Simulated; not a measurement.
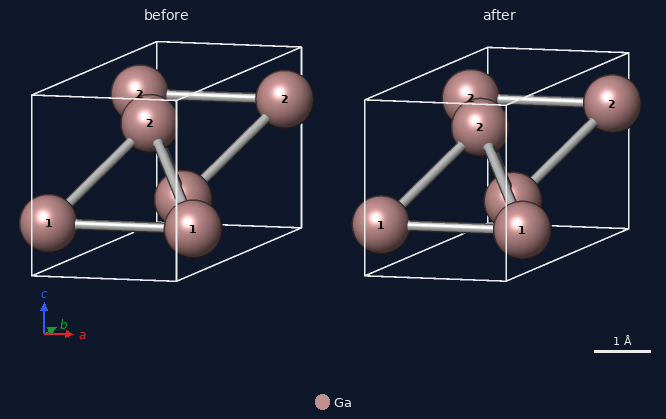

The structure of a crystal of Ga (set up in Cmcm) before (left) and after (right) a relaxation, at one scale.

The picture is a ball-and-stick view of the conventional cell (2 times the calculation's cell), seen slightly off an axis. Lengths and directions refer to the drawn axes.

Case: relaxed at 5 GPa.

Computed with an electronic-structure code, DFT PBEsol, scalar-relativistic, plane waves, PAW. Set-up: plane-wave cutoff 420 eV; k-point mesh 16 × 16 × 14; occupations fermi dirac; smearing width 0.15 eV; target pressure 5 GPa; no spin polarisation; cell and atoms relaxed; force threshold 0.001 eV/Å; at most 60 steps.

**Describe what moved and what it gained.**

Over 5 accepted moves (6 points after the start) the energy rises by 17.5 meV per atom. With the target pressure of 5 GPa, the enthalpy E + pV changes by −20.0 meV per atom. Largest force component: 0.00037 eV/Å at the start, 0.0003 eV/Å at the end. The pressure goes from 0.00 to 5.00 GPa. The SCF was repeated once at an unchanged geometry on a basis and grid sized afresh for the cell, which shifted the energy by 0.4 meV per atom at most. No atom moves by more than 0.005 Å relative to the cell. The drawn cell changes as follows: a 2.737 → 2.673 Å (−2.3 %), b 7.945 → 7.799 Å (−1.8 %), c 3.306 → 3.217 Å (−2.7 %); the volume changes by −6.7 %. Near-neighbour distances that change, for instance: Ga1–Ga1 2.737 → 2.673 Å, Ga1–Ga2 2.692 → 2.631 Å, Ga1–Ga2 (another image) 2.832 → 2.771 Å. The space group stays Cmcm (No. 63).

The PBEsol cell relaxation behind this (2 atoms in its input) took 2 min on one thread of Arm Neoverse V2, with a peak memory of 0.59 GiB. Launch command: `dft run input.yaml --threads 1 --pin off --max-ram 3072MiB --backend cpu --events-out ev --progress --plain --runs-dir out`. The host was shared, and the program was a development build.
